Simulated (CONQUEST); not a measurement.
# Single-point calculation, with input and output: MoTe2

The run: single-point calculation of MoTe2 (P1, 12 atoms in the cell). Method and program: Kohn-Sham DFT of a periodic cell, PBE, PseudoDojo NC PBE (CONQUEST 1.3).

The structure derives from an entry of the Crystallography Open Database. The run did not end well. It belongs to a series of runs on one base structure; here: atoms moved at random by about 0.05 A.

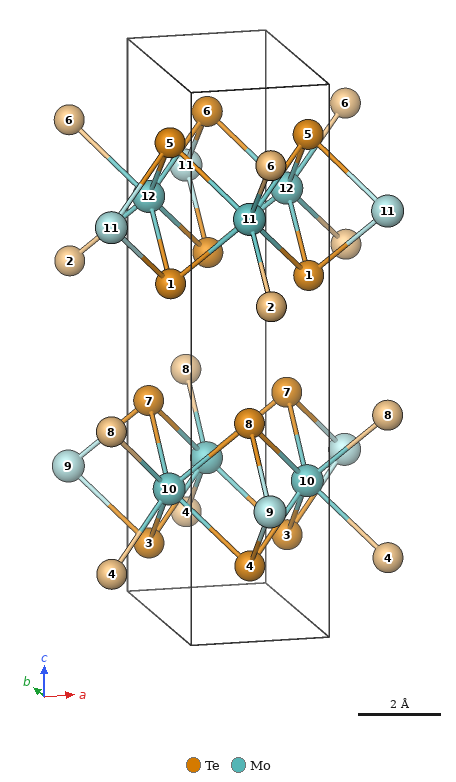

*The structure (ball-and-stick view of the cell of the calculation, seen slightly off an axis; neighbours outside the cell are drawn fainter; atoms are numbered from 1 in the order of the input).*

Near neighbours in the crystal (not all of them lie inside the picture): Te has 3 Mo at 2.63 to 2.77 Å; Mo has 6 Te at 2.63 to 2.77 Å.

### What the run reported

| quantity | value |
| --- | --- |
| outcome | stopped at the time limit |
| space group (tolerance 0.01 Å) | P1 (1) |
| hardware | 1 thread of Intel Xeon @ 2.90GHz (Ice Lake), 128 GiB of memory available, shared host |
| wall time | 3.2 min |
| peak memory | 0.84 GiB |

The run was cut off by its time limit, so the output is incomplete. Notes on the run: InvS: truncation error reached after  17 iterations. Points of doubt noted for this run: small atomic basis.

### Input file
```
IO.Title Te2Mo
IO.Coordinates coords.dat
IO.FractionalAtomicCoords T
IO.Iprint 2
IO.Iprint_init 1
General.NumberOfSpecies 2
General.PseudopotentialType hamann
AtomMove.TypeOfRun static
AtomMove.FullStress T
Grid.GridCutoff 120
DM.SolutionMethod ordern
DM.L_range 14
DM.LVariations 60
minE.LTolerance 1e-6
minE.SCTolerance 1e-5
SC.MaxIters 100
IO.AtomChargeOutput T
SC.KerkerPreCondition T
SC.KerkerFactor 0.3
SC.LinearMixingFactor 0.3
%block ChemicalSpeciesLabel
1 127.600 Te
2 95.940 Mo
%endblock
```

Launched with:
```bash
OMP_NUM_THREADS=1 Conquest
```

### Log
```
Simulation cell dimensions:     6.6484 a0 x    11.5154 a0 x    26.4063 a0

      Atomic coordinates (a0)
         Atom         X         Y         Z  Species
            1    0.0594    3.9280   16.3875        1
            2    3.3836    9.6857   16.3875        1
            3    0.0155    7.6728    3.1654        1
            4    3.3397    1.9151    3.1654        1
            5    0.0235    3.8909   23.1360        1
            6    3.3477    9.6486   23.1360        1
            7    0.0169    7.7431    9.9541        1
            8    3.3411    1.9854    9.9541        1
            9    3.2726    9.5165    6.6309        2
           10    6.5968    3.7588    6.6309        2
           11    3.3040    1.8394   19.7394        2
           12    6.6282    7.5972   19.7394        2
        This calculation includes non-local pseudopotentials,
         with a maximum core radius of      7.91802317

WARNING: S range greater than L !     16.505444307003     14.000000000000

    Job title: Te2Mo
    Job to be run: static calculation

    Ground state search:
      Support functions represented with PAO basis
      1:1 PAO to SF mapping
      Non-spin-polarised electrons
      Solving for the K matrix using order N with LNV

    Integration grid size:     36 x   60 x  144

    Integration grid spacing:  0.185 a0 x 0.192 a0 x 0.183 a0

    Number of species:  2
    --------------------------------------------------------
    |   #  mass (au)  Charge (e)  SF Rad (a0)  NSF  Label  |
    --------------------------------------------------------
    |   1    127.600      16.000        7.293    9  Te     |
    |   2     95.940      14.000        8.253   10  Mo     |
    --------------------------------------------------------
          SCF tolerance:                 0.00001000
          SCF iterations:               100
          O(N) tolerance:                0.00000100
          O(N) iterations:               60

          Density Matrix range  = 14.0000 a0

    The functional used will be GGA PBE96

           radial cut-off to be used is taken to be max PAO cut-off radius for this species:    6.952265

           greatest ang. mom. for making density from PAOs:  2

           radial cut-off to be used is taken to be max PAO cut-off radius for this species:    7.918023

           greatest ang. mom. for making density from PAOs:  2
    Minimum blocs/proc is     4860. Maximum blocs/proc is     4860
    set_atom_dens: In set_atomic_density, electrons :     184.000000000000
    InvS: starting loop
    InvS: Iter:   1   omega:      0.98231 deltaomega:      0.98231 R:      0.09365
    InvS: Iter:   2   omega:      0.96529 deltaomega:     -0.01703 R:      0.09284
    InvS: Iter:   3   omega:      0.93301 deltaomega:     -0.03228 R:      0.09127
    InvS: Iter:   4   omega:      0.87444 deltaomega:     -0.05857 R:      0.08836
    InvS: Iter:   5   omega:      0.77524 deltaomega:     -0.09920 R:      0.08320
    InvS: Iter:   6   omega:      0.62367 deltaomega:     -0.15157 R:      0.07462
    InvS: Iter:   7   omega:      0.42645 deltaomega:     -0.19722 R:      0.06171
    InvS: Iter:   8   omega:      0.23033 deltaomega:     -0.19612 R:      0.04535
    InvS: Iter:   9   omega:      0.10331 deltaomega:     -0.12701 R:      0.03037
    InvS: Iter:  10   omega:      0.05078 deltaomega:     -0.05254 R:      0.02129
    InvS: Iter:  11   omega:      0.03050 deltaomega:     -0.02028 R:      0.01650
    InvS: Iter:  12   omega:      0.02113 deltaomega:     -0.00936 R:      0.01374
    InvS: Iter:  13   omega:      0.01270 deltaomega:     -0.00843 R:      0.01065
    InvS: Iter:  14   omega:      0.00517 deltaomega:     -0.00753 R:      0.00679
    InvS: Iter:  15   omega:      0.00170 deltaomega:     -0.00348 R:      0.00389
    InvS: Iter:  16   omega:      0.00157 deltaomega:     -0.00013 R:      0.00374
    InvS: Iter:  17   omega:      0.00185 deltaomega:      0.00029 R:      0.00407
    InvS: truncation error reached after  17 iterations

    Screened ion int: energy:    -847.416123092148 Ha

    new_SC_potl: Starting.  Tolerance:  0.10000E-04

    PulayMixSC: Starting Pulay mixing, A_up =  0.300 A_dn =  0.300
    PulayMixSC: Spin non-polarised calculation.
    PulayMixSC: with Kerker preconditioning, q0 =  0.300

    FindDM: tol:    0.0000010000  number of L iterations:    60
    InitMcW: electrons:      184.00 orbitals:      224.00
    InitMcW: SX is          111.865452
    InitMcW: SX/no is         0.998799
    InitMcW: mubar, lambda for spin = 1 are:        -0.857394        4.212294
    McWMin: iteration   1 energy for spin 1      -83.790354 Ha mid-point:         0.795538
    McWMin: iteration   2 energy for spin 1      -84.267048 Ha mid-point:         0.810134
    McWMin: iteration   3 energy for spin 1      -84.808580 Ha mid-point:         0.809053
    McWMin: iteration   4 energy for spin 1      -85.415414 Ha mid-point:         0.809878
    McWMin: iteration   5 energy for spin 1      -86.092639 Ha mid-point:         0.813169
    McWMin: iteration   6 energy for spin 1      -86.868466 Ha mid-point:         0.808354
    McWMin: iteration   7 energy for spin 1      -87.750209 Ha mid-point:         0.802462
    McWMin: iteration   8 energy for spin 1      -88.741949 Ha mid-point:         0.793686
    McWMin: iteration   9 energy for spin 1      -89.832974 Ha mid-point:         0.782357
    McWMin: iteration  10 energy for spin 1      -90.984602 Ha mid-point:         0.767772
    McWMin: iteration  11 energy for spin 1      -92.121906 Ha mid-point:         0.750940
    McWMin: iteration  12 energy for spin 1      -93.159746 Ha mid-point:         0.731786
    McWMin: iteration  13 energy for spin 1      -94.023249 Ha mid-point:         0.713918
    McWMin: iteration  14 energy for spin 1      -94.667584 Ha mid-point:         0.703267
    McWMin: iteration  15 energy for spin 1      -95.108027 Ha mid-point:         0.693499
    McWMin: iteration  16 energy for spin 1      -95.375968 Ha mid-point:         0.680317
    McWMin: iteration  17 energy for spin 1      -95.549440 Ha mid-point:         0.672829
    McWMin: iteration  18 energy for spin 1      -95.668621 Ha mid-point:         0.663537
    McWMin: iteration  19 energy for spin 1      -95.742874 Ha mid-point:         0.656995
    McWMin: iteration  20 energy for spin 1      -95.782303 Ha mid-point:         0.653762
    McWMin: iteration  21 energy for spin 1      -95.803415 Ha mid-point:         0.641249
    McWMin: iteration  22 energy for spin 1      -95.819132 Ha mid-point:         0.614675
    McWMin: iteration  23 energy for spin 1      -95.835109 Ha mid-point:         0.579921
    McWMin: iteration  24 energy for spin 1      -95.853969 Ha mid-point:         0.540626
    McWMin: iteration  25 energy for spin 1      -95.876268 Ha mid-point:         0.502149
    McWMin: iteration  26 energy for spin 1      -95.896152 Ha mid-point:         0.476431
    McWMin: iteration  27 energy for spin 1      -95.912038 Ha mid-point:         0.470753
    McWMin: iteration  28 energy for spin 1      -95.923826 Ha mid-point:         0.476025
    McWMin: iteration  29 energy for spin 1      -95.930440 Ha mid-point:         0.488412
    McWMin: iteration  30 energy for spin 1      -95.931177 Ha mid-point:         0.503713
    McWMin: rounding error found, spin:   1        0.503713      -95.931177        0.515151      -95.927414
    McWMin: after  31 iterations, energy is      -191.854829 Ha

    earlyDM: starting
    earlyDM: iteration:   1 Energy:      -191.851444 Ha Residual:     0.416003E+00
    earlyDM: dE        -0.040165 Ha linearity:         0.010121
    earlyDM: iteration:   2 Energy:      -191.891586 Ha Residual:     0.410472E+00
    earlyDM: transition to lateDM after   2 iterations
    lateDM:  iteration:   1 Energy:      -191.891586 Ha Residual:     0.295613E+00
    lateDM: R2 is     0.537467E+00
    lateDM: Residual before electron gradient correction:     0.388409E+00
    lateDM: New residual:     0.225286E+00
    lateDM:  iteration:   2 Energy:      -192.382475 Ha Residual:     0.225286E+00
    lateDM: R2 is     0.461062E+00
    lateDM: Residual before electron gradient correction:     0.412460E+00
    lateDM: New residual:     0.178936E+00
    lateDM:  iteration:   3 Energy:      -192.812899 Ha Residual:     0.178936E+00
    lateDM: R2 is     0.426586E+00
    lateDM: Residual before electron gradient correction:     0.493066E+00
    lateDM: New residual:     0.167675E+00
    lateDM:  iteration:   4 Energy:      -192.986974 Ha Residual:     0.167675E+00
    lateDM: R2 is     0.416635E+00
    lateDM: Residual before electron gradient correction:     0.622597E+00
    lateDM: New residual:     0.163088E+00
    lateDM:  iteration:   5 Energy:      -193.165581 Ha Residual:     0.163088E+00
    lateDM: R2 is     0.420440E+00
    lateDM: Residual before electron gradient correction:     0.636831E+00
```

### File coords.dat
```
    6.6484344517     0.0000000000     0.0000000000
    0.0000000000    11.5154262607     0.0000000000
    0.0000000000     0.0000000000    26.4062769751
12
  0.0089385000   0.3411055000   0.6205920000 1 T T T
  0.5089385000   0.8411055000   0.6205920000 1 T T T
  0.0023315000   0.6663085000   0.1198720000 1 T T T
  0.5023315000   0.1663085000   0.1198720000 1 T T T
  0.0035295000   0.3378845000   0.8761570000 1 T T T
  0.5035295000   0.8378845000   0.8761570000 1 T T T
  0.0025430000   0.6724150000   0.3769590000 1 T T T
  0.5025430000   0.1724150000   0.3769590000 1 T T T
  0.4922355000   0.8264145000   0.2511120000 2 T T T
  0.9922355000   0.3264145000   0.2511120000 2 T T T
  0.4969640000   0.1597370000   0.7475260000 2 T T T
  0.9969640000   0.6597370000   0.7475260000 2 T T T
```
